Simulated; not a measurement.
## MgCO3: geometry relaxation (part 1 of 2)

The run: geometry relaxation of MgCO3 (R-3c, 10 atoms in the cell). Method and program: DFT PBE, scalar-relativistic, plane waves, PAW, no spin polarisation.

The structure derives from an entry of the Crystallography Open Database.

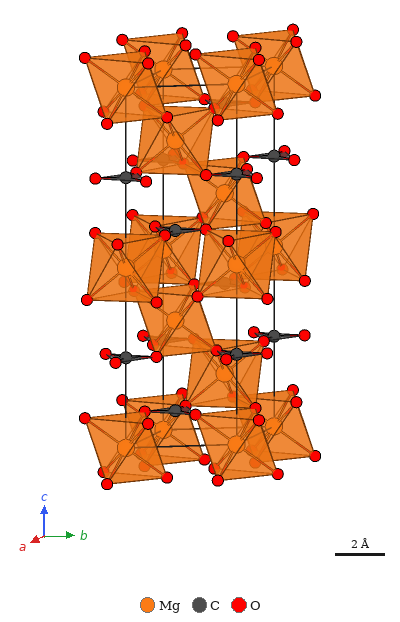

**Figure 1.** The structure as given in the input (polyhedral view of the cell 3 times as large as that of the calculation, set on its symmetry axes, seen slightly off an axis; polyhedra are completed across the faces of the cell).

## The input
```yaml
crystal:
  lattice:
    - [2.3434714307, 1.3530038614, 5.073941055]
    - [-2.3434714307, 1.3530038614, 5.073941055]
    - [0.0, -2.7060077227, 5.073941055]
  atoms:
    - { symbol: Mg, position: [0.0, 0.0, 0.0] }
    - { symbol: Mg, position: [0.5, 0.5, 0.5] }
    - { symbol: C, position: [0.25, 0.25, 0.25] }
    - { symbol: C, position: [0.75, 0.75, 0.75] }
    - { symbol: O, position: [0.5260305228, 0.9739694772, 0.25] }
    - { symbol: O, position: [0.25, 0.5260305228, 0.9739694772] }
    - { symbol: O, position: [0.9739694772, 0.25, 0.5260305228] }
    - { symbol: O, position: [0.4739694772, 0.0260305228, 0.75] }
    - { symbol: O, position: [0.75, 0.4739694772, 0.0260305228] }
    - { symbol: O, position: [0.0260305228, 0.75, 0.4739694772] }
basis:
  ecutwfc: 420
kpoints:
  mp_grid: { grid: [6, 6, 6] }
hamiltonian:
  xc: pbe
scf:
  occupations: { method: fixed }
output:
  forces: true
  stress: true
  eigenvalues: true
  write_density: true
  write_potential: true
  elf: true
  volumetric_format: npy
relax:
  adjacent_minimum: "off"
  f_tol: 0.001
  max_steps: 60
  cell: { stress_tol: 0.01 }
```

Machine: 4 threads of Arm Neoverse V1, 112 GiB of memory available, shared host.

Launched with:
```bash
dft run input.yaml --threads 4 --pin off --max-ram 10240MiB --backend cpu --events-out ev --progress --plain --runs-dir out
```

## What the program printed
```
Engine: dft, aarch64-unknown-linux-gnu
Pseudopotentials: kind: paw
Pseudopotential: Mg, paw, valence charge 10, recommended cutoff 420 eV (normal), Mg.paw
Pseudopotential: C, paw, valence charge 4, recommended cutoff 420 eV (normal), C.paw
Pseudopotential: O, paw, valence charge 6, recommended cutoff 420 eV (normal), O.paw
Functional definition: PBE
  parameter kappa = 0.804
  parameter beta = 0.06672455060314922
  exchange = pbe_x(kappa = kappa, mu = beta*pi^2/3)
  correlation = pbe_c(beta = beta)
Crystal: 10 atoms, lattice volume = 96.528 Å³
Basis set: ecut = 420 eV, 1901 PW (Γ), exchange–correlation on 80×80×80 points (8 copies of the dense FFT grid, shifted against one another)
Bands: 42, of which v1, the nominal top of the filled ones, is band 32 counted from 1 (31 counted from 0)
Symmetry: 12 space group operations
Space group: R-3c (ITA 167), of the structure as read, at distance tolerance 4.6e-5 Å
k-points: 32 of 216
Non-local potential: Mg, projectors of the file, l = 0: 3, l = 1: 2, l = 2: 1
Non-local potential: C, projectors of the file, l = 0: 2, l = 1: 2, l = 2: 1
Non-local potential: O, projectors of the file, l = 0: 2, l = 1: 2, l = 2: 1
PAW form: soft (Blöchl's): semilocal exchange-correlation on the pseudo side does not see the compensation charge
PAW one-centre angular grid: Mg, 110 points (default); XC on 64 Gauss nodes
PAW one-centre angular grid: C, 110 points (default); XC on 64 Gauss nodes
PAW one-centre angular grid: O, 110 points (default); XC on 64 Gauss nodes
Initial density: superposition of atomic densities (neutral atoms: chi_scale 0, normalization atom), corrected by the library's trained network
Initial wavefunctions: pseudopotential atomic-orbital guess
Functional: x = pbe(κ = 0.804, μ = 0.2195149727645171), c = pbe(β = 0.06672455060314922)
SCF iter   1: F=—  HF=-7759.619203 eV  |F-HF|=—  |Δ(HF+E_count)|=         —  Δρ=1.23e-3  dr2=1.62e-4  ethr=1.77e-3  ⟨swp⟩=4.9  Hψ=4846  notcnv=0  defer=251
preconditioner: auto → Resta (q_TF=auto, 2.548 Å⁻¹)  ε∞=3.2  [insulator: Δε(μ)=5.024 eV  Ē_g=17.574 eV  n_scr=22 (ndim 8)  ℏωp=26.2 eV  f_vac=0.006  ε∞_Penn≈3.2]
SCF iter   2: F=—  HF=-7759.620158 eV  |F-HF|=—  |Δ(HF+E_count)|=   9.55e-4  Δρ=6.77e-4  dr2=6.92e-5  ethr=2.53e-7  ⟨swp⟩=3.0  Hψ=3444  notcnv=0  defer=256
SCF iter   3: F=—  HF=-7759.620984 eV  |F-HF|=—  |Δ(HF+E_count)|=   8.25e-4  Δρ=2.34e-4  dr2=2.61e-5  ethr=1.08e-7  ⟨swp⟩=2.0  Hψ=2051  notcnv=0  defer=256
SCF iter   4: F=—  HF=-7759.621019 eV  |F-HF|=—  |Δ(HF+E_count)|=   3.57e-5  Δρ=5.92e-5  dr2=1.50e-6  ethr=4.08e-8  ⟨swp⟩=2.0  Hψ=1964  notcnv=0  defer=256
SCF iter   5: F=—  HF=-7759.621020 eV  |F-HF|=—  |Δ(HF+E_count)|=   9.31e-7  Δρ=2.51e-5  dr2=2.55e-7  ethr=2.34e-9  ⟨swp⟩=2.0  Hψ=2128  notcnv=0  defer=256
SCF iter   6: F=-7759.621020 eV  HF=-7759.621020 eV  |F-HF|=3.44e-9  |Δ(HF+E_count)|=   2.32e-7  Δρ=2.36e-6  dr2=3.20e-9  ethr=1.56e-10  ⟨swp⟩=18.2  Hψ=11515  notcnv=0
SCF 1 converged in 6 iterations: F = -7759.621020 eV  dr2 = 3.20e-9
  greatest PAW one-centre occupation: 1.000 electrons in one spin orbital (limit 2), on the Mg atom at site 1 (counted from 0), in its partial waves of l = 0
relax step   1: F+E_penalty+E_count = -7759.62102047 eV  Δ(F+E_penalty+E_count) = +0.000e0 eV  max|allowed force component| = 3.116e-3 eV/Å  Δτ_max = 0.0000 Å  P = +0.037 GPa  Ω = 96.528 Å³  (6 SCF iters, dr2 threshold 1.00e-7 eV, accepted)
Crystal: 10 atoms, lattice volume = 96.524 Å³
Initial density: handed on by an earlier stage of this run
Initial wavefunctions: those handed on with the density
iter 1 solved again at ethr=3.79e-9 eV; its pass at ethr=3.10e-3 eV (dr2=2.43e-6 eV) is discarded
SCF iter   1: F=—  HF=-7759.621041 eV  |F-HF|=—  |Δ(HF+E_count)|=         —  Δρ=1.00e-4  dr2=3.30e-6  ethr=3.79e-9  ⟨swp⟩=3.0  Hψ=5730  notcnv=0  defer=126
preconditioner: auto → Resta (q_TF=auto, 2.548 Å⁻¹)  ε∞=3.2  [insulator: Δε(μ)=5.029 eV  Ē_g=17.569 eV  n_scr=22 (ndim 8)  ℏωp=26.2 eV  f_vac=0.007  ε∞_Penn≈3.2]
SCF iter   2: F=—  HF=-7759.621054 eV  |F-HF|=—  |Δ(HF+E_count)|=   1.35e-5  Δρ=5.12e-5  dr2=8.71e-7  ethr=3.79e-9  ⟨swp⟩=2.0  Hψ=1433  notcnv=0  defer=126
SCF iter   3: F=—  HF=-7759.621054 eV  |F-HF|=—  |Δ(HF+E_count)|=   2.91e-7  Δρ=1.15e-5  dr2=8.42e-8  ethr=1.36e-9  ⟨swp⟩=2.1  Hψ=1774  notcnv=0  defer=126
SCF iter   4: F=-7759.621054 eV  HF=-7759.621054 eV  |F-HF|=3.57e-9  |Δ(HF+E_count)|=   1.17e-8  Δρ=3.82e-6  dr2=1.21e-8  ethr=2.17e-11  ⟨swp⟩=13.4  Hψ=10267  notcnv=0
SCF 2 converged in 4 iterations: F = -7759.621054 eV  dr2 = 1.21e-8
relax step   2: F+E_penalty+E_count = -7759.62105449 eV  Δ(F+E_penalty+E_count) = -3.403e-5 eV  max|allowed force component| = 5.009e-4 eV/Å  Δτ_max = 0.0003 Å  P = +0.012 GPa  Ω = 96.524 Å³  energy of the carried Pulay correction = +2.115e-5 eV  (4 SCF iters, dr2 threshold 1.39e-8 eV, accepted)
Crystal: 10 atoms, lattice volume = 96.533 Å³
iter 1 solved again at ethr=2.65e-10 eV; its pass at ethr=3.10e-3 eV (dr2=1.70e-7 eV) is discarded
SCF iter   1: F=—  HF=-7759.620999 eV  |F-HF|=—  |Δ(HF+E_count)|=         —  Δρ=1.79e-5  dr2=1.27e-7  ethr=2.65e-10  ⟨swp⟩=3.0  Hψ=5591  notcnv=0  defer=1
preconditioner: auto → Resta (q_TF=auto, 2.548 Å⁻¹)  ε∞=3.2  [insulator: Δε(μ)=5.029 eV  Ē_g=17.568 eV  n_scr=22 (ndim 8)  ℏωp=26.2 eV  f_vac=0.007  ε∞_Penn≈3.2]
SCF iter   2: F=—  HF=-7759.621013 eV  |F-HF|=—  |Δ(HF+E_count)|=   1.34e-5  Δρ=8.74e-6  dr2=3.06e-8  ethr=1.98e-10  ⟨swp⟩=2.2  Hψ=1868  notcnv=0  defer=1
SCF iter   3: F=—  HF=-7759.621013 eV  |F-HF|=—  |Δ(HF+E_count)|=   3.75e-9  Δρ=1.86e-6  dr2=3.18e-9  ethr=4.78e-11  ⟨swp⟩=3.0  Hψ=2324  notcnv=0  defer=1
SCF iter   4: F=-7759.621013 eV  HF=-7759.621013 eV  |F-HF|=9.73e-11  |Δ(HF+E_count)|=  2.48e-10  Δρ=8.01e-7  dr2=4.68e-10  ethr=2.09e-12  ⟨swp⟩=9.6  Hψ=8620  notcnv=0
SCF 3 converged in 4 iterations: F = -7759.621013 eV  dr2 = 4.68e-10
relax step   3: F+E_penalty+E_count = -7759.62101278 eV  Δ(F+E_penalty+E_count) = +4.171e-5 eV  max|allowed force component| = 2.583e-4 eV/Å  Δτ_max = 0.0000 Å  P = +0.005 GPa  Ω = 96.533 Å³  energy of the carried Pulay correction = -2.157e-5 eV  (4 SCF iters, dr2 threshold 1.34e-9 eV, accepted)
Initial wavefunctions: pseudopotential atomic-orbital guess (no wavefunctions were taken with the density)
iter 1 solved again at ethr=4.30e-8 eV; its pass at ethr=3.10e-3 eV (dr2=2.75e-5 eV) is discarded
SCF iter   1: F=—  HF=-7759.621070 eV  |F-HF|=—  |Δ(HF+E_count)|=         —  Δρ=4.89e-6  dr2=3.78e-9  ethr=4.30e-8  ⟨swp⟩=4.1  Hψ=8544  notcnv=0  defer=256
eigensolver tolerance schedule: the retry pair's looser diagonalisation over-reported the residual by 7276.03 of it (diagonalisation noise at 0.11 of the residual, at the tolerance the schedule requests for it); recorded, not acted on — ethr = c·dr2/N_el stays at c = 1.0e-1
preconditioner: auto → Resta (q_TF=auto, 2.548 Å⁻¹)  ε∞=3.2  [insulator: Δε(μ)=5.029 eV  Ē_g=17.574 eV  n_scr=22 (ndim 8)  ℏωp=26.2 eV  f_vac=0.007  ε∞_Penn≈3.2]
SCF iter   2: F=—  HF=-7759.621085 eV  |F-HF|=—  |Δ(HF+E_count)|=   1.43e-5  Δρ=2.53e-6  dr2=9.81e-10  ethr=5.90e-12  ⟨swp⟩=3.8  Hψ=3267  notcnv=0  defer=247
SCF iter   3: F=—  HF=-7759.621085 eV  |F-HF|=—  |Δ(HF+E_count)|=   2.83e-9  Δρ=1.10e-6  dr2=1.71e-10  ethr=1.53e-12  ⟨swp⟩=2.6  Hψ=2257  notcnv=0  defer=247
SCF iter   4: F=—  HF=-7759.621085 eV  |F-HF|=—  |Δ(HF+E_count)|=  7.15e-10  Δρ=8.52e-8  dr2=5.95e-12  ethr=1.00e-12  ⟨swp⟩=2.0  Hψ=1983  notcnv=0  defer=247
SCF iter   5: F=-7759.621085 eV  HF=-7759.621085 eV  |F-HF|=9.09e-13  |Δ(HF+E_count)|=    0.00e0  Δρ=3.65e-8  dr2=1.23e-12  ethr=1.00e-12  ⟨swp⟩=14.2  Hψ=8011  notcnv=0
SCF 4 converged in 5 iterations: F = -7759.621085 eV  dr2 = 1.23e-12
relax step   4: F+E_penalty+E_count = -7759.62108470 eV  Δ(F+E_penalty+E_count) = -7.192e-5 eV  max|allowed force component| = 2.297e-4 eV/Å  Δτ_max = 0.0000 Å  P = +0.005 GPa  Ω = 96.533 Å³  stress off target by 8.20e-2 GPa  SCF on the basis re-selected at this cell (its energy is not comparable with the rows above)  (5 SCF iters)
basis re-selected at this cell: Δ(F+E_penalty+E_count) = -7.192e-5 eV, ΔP = -0.000 GPa vs the last step (what re-selecting the basis moved, of the pressure what is left beyond the Pulay correction that the steps carried, after the strain that the cell walked since its last selection, with what the two solves' SCF thresholds leave and, on support functions, any second-order correction that the steps lacked; it is no measure of the basis error at this ecutwfc). This SCF's stress stands 8.20e-2 GPa from its target on what of the cell is left free (relax.cell.stress_tol is 1.00e-2 GPa) and its largest allowed force component is 2.30e-4 eV/Å (relax.f_tol is 1.00e-3 eV/Å): not within both, so this SCF does not close the relaxation
Crystal: 10 atoms, lattice volume = 96.557 Å³
iter 1 solved again at ethr=5.95e-9 eV; its pass at ethr=3.10e-3 eV (dr2=3.81e-6 eV) is discarded
SCF iter   1: F=—  HF=-7759.620925 eV  |F-HF|=—  |Δ(HF+E_count)|=         —  Δρ=1.00e-4  dr2=3.51e-6  ethr=5.95e-9  ⟨swp⟩=3.0  Hψ=5692  notcnv=0  defer=126
preconditioner: auto → Resta (q_TF=auto, 2.548 Å⁻¹)  ε∞=3.2  [insulator: Δε(μ)=5.027 eV  Ē_g=17.568 eV  n_scr=22 (ndim 8)  ℏωp=26.2 eV  f_vac=0.007  ε∞_Penn≈3.2]
SCF iter   2: F=—  HF=-7759.620939 eV  |F-HF|=—  |Δ(HF+E_count)|=   1.32e-5  Δρ=4.95e-5  dr2=8.73e-7  ethr=5.48e-9  ⟨swp⟩=2.0  Hψ=1794  notcnv=0  defer=126
SCF iter   3: F=—  HF=-7759.620939 eV  |F-HF|=—  |Δ(HF+E_count)|=   3.38e-7  Δρ=9.19e-6  dr2=7.31e-8  ethr=1.36e-9  ⟨swp⟩=3.0  Hψ=2311  notcnv=0  defer=126
SCF iter   4: F=-7759.620939 eV  HF=-7759.620939 eV  |F-HF|=4.00e-9  |Δ(HF+E_count)|=   3.05e-8  Δρ=4.74e-6  dr2=1.62e-8  ethr=2.63e-11  ⟨swp⟩=13.2  Hψ=10117  notcnv=0
SCF 5 converged in 4 iterations: F = -7759.620939 eV  dr2 = 1.62e-8
relax step   5: F+E_penalty+E_count = -7759.62093891 eV  Δ(F+E_penalty+E_count) = +1.458e-4 eV  max|allowed force component| = 1.136e-4 eV/Å  Δτ_max = 0.0003 Å  P = -0.004 GPa  Ω = 96.557 Å³  energy of the carried Pulay correction = -1.674e-4 eV  (4 SCF iters, dr2 threshold 1.68e-8 eV, accepted)
iter 1 solved again at ethr=4.49e-8 eV; its pass at ethr=3.10e-3 eV (dr2=2.87e-5 eV) is discarded
SCF iter   1: F=—  HF=-7759.621096 eV  |F-HF|=—  |Δ(HF+E_count)|=         —  Δρ=8.83e-6  dr2=2.53e-8  ethr=4.49e-8  ⟨swp⟩=4.1  Hψ=8515  notcnv=0  defer=256
preconditioner: auto → Resta (q_TF=auto, 2.548 Å⁻¹)  ε∞=3.2  [insulator: Δε(μ)=5.027 eV  Ē_g=17.573 eV  n_scr=22 (ndim 8)  ℏωp=26.2 eV  f_vac=0.007  ε∞_Penn≈3.2]
SCF iter   2: F=—  HF=-7759.621110 eV  |F-HF|=—  |Δ(HF+E_count)|=   1.35e-5  Δρ=3.89e-6  dr2=4.39e-9  ethr=3.95e-11  ⟨swp⟩=2.9  Hψ=2622  notcnv=0  defer=248
SCF iter   3: F=—  HF=-7759.621110 eV  |F-HF|=—  |Δ(HF+E_count)|=   7.34e-9  Δρ=1.97e-6  dr2=1.42e-9  ethr=6.85e-12  ⟨swp⟩=2.6  Hψ=2010  notcnv=0  defer=248
SCF iter   4: F=—  HF=-7759.621110 eV  |F-HF|=—  |Δ(HF+E_count)|=   3.05e-9  Δρ=2.54e-7  dr2=4.74e-11  ethr=2.21e-12  ⟨swp⟩=2.0  Hψ=1840  notcnv=0  defer=248
SCF iter   5: F=-7759.621110 eV  HF=-7759.621110 eV  |F-HF|=9.09e-13  |Δ(HF+E_count)|=  7.28e-11  Δρ=5.29e-8  dr2=9.76e-13  ethr=1.00e-12  ⟨swp⟩=14.2  Hψ=8976  notcnv=0
SCF 6 converged in 5 iterations: F = -7759.621110 eV  dr2 = 9.76e-13
relax step   6: F+E_penalty+E_count = -7759.62110973 eV  Δ(F+E_penalty+E_count) = -1.708e-4 eV  max|allowed force component| = 8.234e-5 eV/Å  Δτ_max = 0.0000 Å  P = -0.000 GPa  Ω = 96.557 Å³  stress off target by 1.06e-2 GPa  SCF on the basis re-selected at this cell (its energy is not comparable with the rows above)  (5 SCF iters)
basis re-selected at this cell: Δ(F+E_penalty+E_count) = -1.708e-4 eV, ΔP = +0.004 GPa vs the last step (what re-selecting the basis moved, of the pressure what is left beyond the Pulay correction that the steps carried, after the strain that the cell walked since its last selection, with what the two solves' SCF thresholds leave and, on support functions, any second-order correction that the steps lacked; it is no measure of the basis error at this ecutwfc). This SCF's stress stands 1.06e-2 GPa from its target on what of the cell is left free (relax.cell.stress_tol is 1.00e-2 GPa) and its largest allowed force component is 8.23e-5 eV/Å (relax.f_tol is 1.00e-3 eV/Å): not within both, so this SCF does not close the relaxation
Crystal: 10 atoms, lattice volume = 96.559 Å³
iter 1 solved again at ethr=1.04e-10 eV; its pass at ethr=3.10e-3 eV (dr2=6.67e-8 eV) is discarded
SCF iter   1: F=—  HF=-7759.621079 eV  |F-HF|=—  |Δ(HF+E_count)|=         —  Δρ=1.42e-5  dr2=6.63e-8  ethr=1.04e-10  ⟨swp⟩=3.0  Hψ=5700  notcnv=0
preconditioner: auto → Resta (q_TF=auto, 2.548 Å⁻¹)  ε∞=3.2  [insulator: Δε(μ)=5.026 eV  Ē_g=17.568 eV  n_scr=22 (ndim 8)  ℏωp=26.2 eV  f_vac=0.007  ε∞_Penn≈3.2]
SCF iter   2: F=—  HF=-7759.621092 eV  |F-HF|=—  |Δ(HF+E_count)|=   1.31e-5  Δρ=7.07e-6  dr2=1.64e-8  ethr=1.04e-10  ⟨swp⟩=2.7  Hψ=1832  notcnv=0
SCF iter   3: F=—  HF=-7759.621092 eV  |F-HF|=—  |Δ(HF+E_count)|=   6.13e-9  Δρ=9.36e-7  dr2=7.41e-10  ethr=2.57e-11  ⟨swp⟩=2.3  Hψ=1889  notcnv=0
SCF iter   4: F=-7759.621092 eV  HF=-7759.621092 eV  |F-HF|=1.91e-11  |Δ(HF+E_count)|=  6.74e-10  Δρ=2.54e-7  dr2=4.95e-11  ethr=1.00e-12  ⟨swp⟩=9.3  Hψ=8091  notcnv=0
SCF 7 converged in 4 iterations: F = -7759.621092 eV  dr2 = 4.95e-11
relax step   7: F+E_penalty+E_count = -7759.62109241 eV  Δ(F+E_penalty+E_count) = +1.732e-5 eV  max|allowed force component| = 3.324e-7 eV/Å  Δτ_max = 0.0000 Å  P = +0.000 GPa  Ω = 96.559 Å³  energy of the carried Pulay correction = -1.771e-5 eV  (4 SCF iters, dr2 threshold 2.82e-10 eV, accepted)
iter 1 solved again at ethr=4.31e-8 eV; its pass at ethr=3.10e-3 eV (dr2=2.76e-5 eV) is discarded
SCF iter   1: F=—  HF=-7759.621079 eV  |F-HF|=—  |Δ(HF+E_count)|=         —  Δρ=5.26e-7  dr2=1.92e-10  ethr=4.31e-8  ⟨swp⟩=4.1  Hψ=8526  notcnv=0  defer=256
eigensolver tolerance schedule: the retry pair's looser diagonalisation over-reported the residual by 143536.59 of it (diagonalisation noise at an unbounded share of the residual, at the tolerance the schedule requests for it); recorded, not acted on — ethr = c·dr2/N_el stays at c = 1.0e-1
preconditioner: auto → Resta (q_TF=auto, 2.548 Å⁻¹)  ε∞=3.2  [insulator: Δε(μ)=5.026 eV  Ē_g=17.573 eV  n_scr=22 (ndim 8)  ℏωp=26.2 eV  f_vac=0.007  ε∞_Penn≈3.2]
SCF iter   2: F=—  HF=-7759.621092 eV  |F-HF|=—  |Δ(HF+E_count)|=   1.37e-5  Δρ=3.80e-7  dr2=8.78e-11  ethr=1.00e-12  ⟨swp⟩=4.0  Hψ=3669  notcnv=0  defer=248
SCF iter   3: F=—  HF=-7759.621092 eV  |F-HF|=—  |Δ(HF+E_count)|=  2.64e-11  Δρ=2.08e-7  dr2=2.23e-11  ethr=1.00e-12  ⟨swp⟩=1.0  Hψ=1215  notcnv=0  defer=248
SCF iter   4: F=—  HF=-7759.621092 eV  |F-HF|=—  |Δ(HF+E_count)|=  1.82e-12  Δρ=8.28e-8  dr2=5.47e-12  ethr=1.00e-12  ⟨swp⟩=1.0  Hψ=1215  notcnv=0  defer=248
SCF iter   5: F=-7759.621092 eV  HF=-7759.621092 eV  |F-HF|=2.73e-12  |Δ(HF+E_count)|=  4.55e-12  Δρ=4.58e-8  dr2=1.29e-12  ethr=1.00e-12  ⟨swp⟩=15.2  Hψ=8264  notcnv=0
SCF 8 converged in 5 iterations: F = -7759.621092 eV  dr2 = 1.29e-12
relax step   8: F+E_penalty+E_count = -7759.62109241 eV  Δ(F+E_penalty+E_count) = -1.455e-11 eV  max|allowed force component| = 5.739e-7 eV/Å  Δτ_max = 0.0000 Å  P = +0.000 GPa  Ω = 96.559 Å³  stress off target by 1.23e-3 GPa  SCF on the basis re-selected at this cell (its energy is not comparable with the rows above)  (5 SCF iters)
```

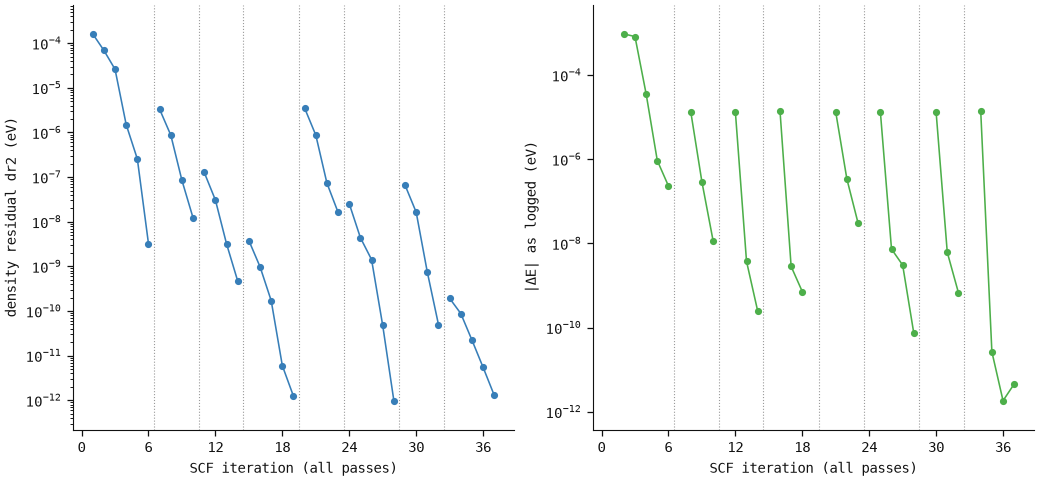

**Figure 2.** Convergence of the self-consistent field: density residual dr2 and size of the energy change against the SCF iteration. The dotted lines part the SCF passes of the relaxation: geometry steps, rejected trials and re-solves on a re-selected basis. The 8 passes take 4 to 6 iterations each, 37 in all.

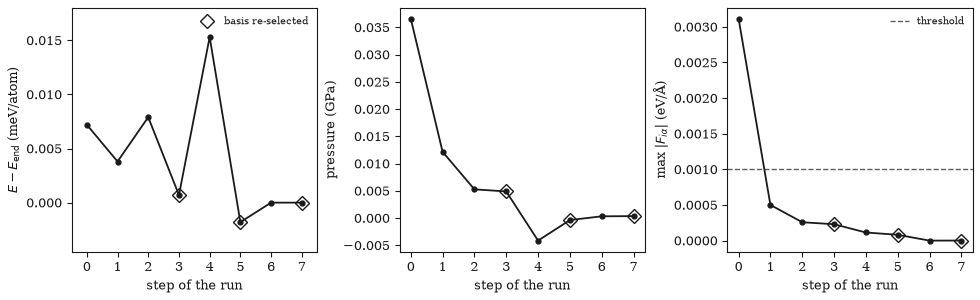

**Figure 3.** Progress of the relaxation, step by step (the first geometry is step 0 here and step 1 in the log). After 4 geometry steps the energy has fallen by next to nothing (0.0 meV per atom). Largest force component: 0.0031 eV/Å at the start, under 0.0001 eV/Å at the end. The pressure goes from 0.04 to 0.00 GPa. The basis was re-selected twice at an unchanged geometry, which shifts the energy a little without any move. The atoms keep their places relative to the cell (all moves are under 0.005 Å). The space group stays R-3c (No. 167). The energy change given includes the shifts at the re-selections in mid-walk, which come without any move. A last SCF at the same geometry on a re-selected plane-wave basis shifts the energy by next to nothing (0.0 meV per atom).

The PBE cell relaxation behind this (10 atoms in its input) took 21 s of wall time on 4 threads of Arm Neoverse V1. The machine was shared with other jobs. The program was a development build.
